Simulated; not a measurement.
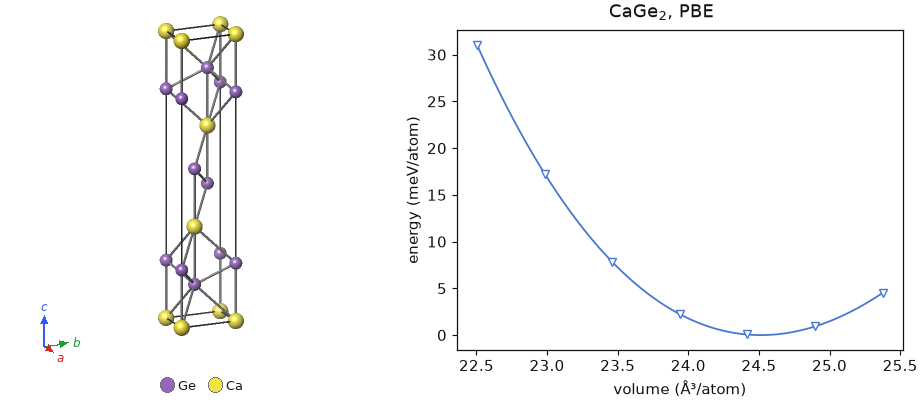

Caption: Energy against volume for CaGe₂, space group R-3m (No. 166). The conventional cell is drawn beside the plot.

A third-order Birch–Murnaghan fit gives V0 = 24.51 Å³/atom, B0 = 51 GPa and B′ = 4.9. The energy is 31.03 meV/atom at volume 22.50 Å³/atom and 4.52 meV/atom at 25.38 Å³/atom; the lowest computed point is at volume 24.42 Å³/atom (0.06 meV/atom).

Method: all-electron LAPW DFT, no spin polarisation; energies at scaled volumes of the given cell, shape and fractions fixed, counted from the fit's minimum, third-order Birch-Murnaghan fit. Level: PBE.

| setting | value |
| --- | --- |
| k mesh | 8×8×8 |
| occupations | Fermi–Dirac |
| smearing width | 0.05 eV |
| potentials | all electron LAPW, scalar relativistic |
| program settings | basis error eV/atom 0.001 |

Cell as given: a = 5.728 Å, b = 5.728 Å, c = 5.728 Å, α = 40.61°, β = 40.61°, γ = 40.61°; 3 atoms.

Limits of the calculation: shape and atomic fractions are frozen while scaling, which makes layered, chain and framework solids too stiff.

Cost: the PBE equation of state behind this (3 atoms in its input) took 4.6 min of wall time on 2 threads of Arm Neoverse N1. The host was shared with other jobs. The program was a development build.
